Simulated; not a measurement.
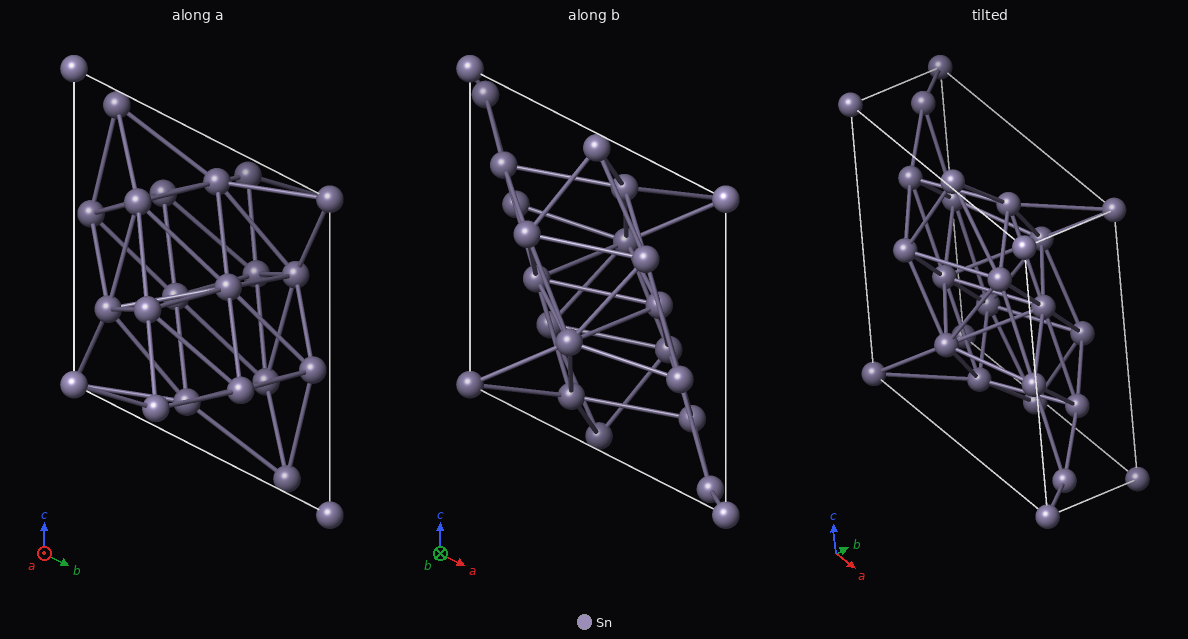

The image is a ball-and-stick drawing of a crystal, viewed along the a axis, along the b axis and slightly off an axis. The conventional unit cell is outlined; an atom on or near a face, edge or corner is repeated at each equivalent position.

How many atoms are there in one cell?

19 (tin), counting shared atoms by their share.

Lattice type?

Primitive triclinic.

Identify the space group.

P-1 (No. 2).

Provenance: a structure as deposited in the Crystallography Open Database. Later steps of the study changed the cell or its atoms. The atoms were relaxed in a fixed cell with DFT PBE, scalar-relativistic, plane waves, PAW.

The PBE relaxation behind this (19 atoms in its input) needed 9.2 min of wall time on 4 threads of AMD EPYC 7R43 (Zen 3), with a peak memory of 3.4 GiB. The host was shared, so the time is rough. The program was a development build.
